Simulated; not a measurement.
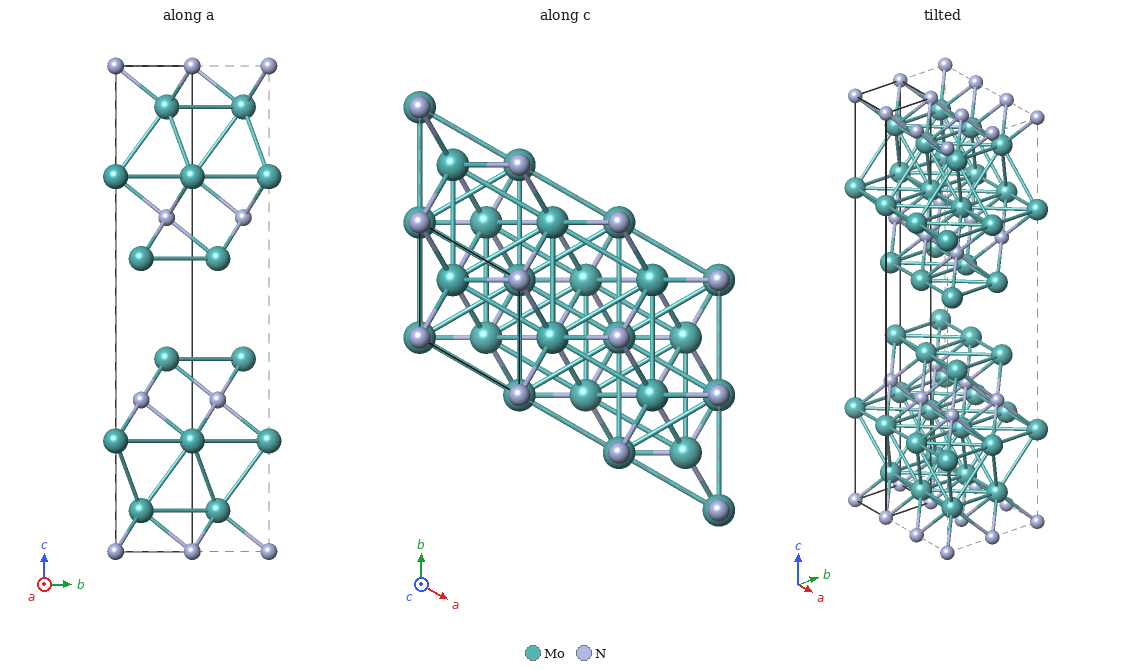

Ball-and-stick representation of a periodic structure, projected along the a axis, along the c axis and slightly off an axis. The solid box is one conventional unit cell, and 3×2×1 cells are shown. Cell: a = 2.874 Å, b = 2.874 Å, c = 15.775 Å, α = 90.00°, β = 90.00°, γ = 120.00°.

Describe the crystal.

- It has the composition Mo2N.
- The space group is P-3m1 (No. 164); the lattice is primitive hexagonal.
- Atoms per cell: 9 (6 Mo, 3 N).
- Coordination numbers (contacts within bonding distance): Mo 9 to 12 (mean 11.0) and N 6. Some metal-metal contacts may not be counted.

Its origin is a structure listed in the Materials Project. The crystal was then opened or pressed together across a cut. A calculation with the program used it as input.

At this level of theory the run's own cell isn't at rest (stretched, at -6 GPa and forces up to 1.5 eV/Å), so its distances can differ from those at equilibrium, the more so the softer the solid.

Cost: the PBEsol single point behind this (9 atoms in its input) took 13 s of wall time on 2 threads of Intel Xeon 6975P-C (Granite Rapids), with a peak memory of 0.93 GiB. The host was shared, so the time is rough. The program was a development build.
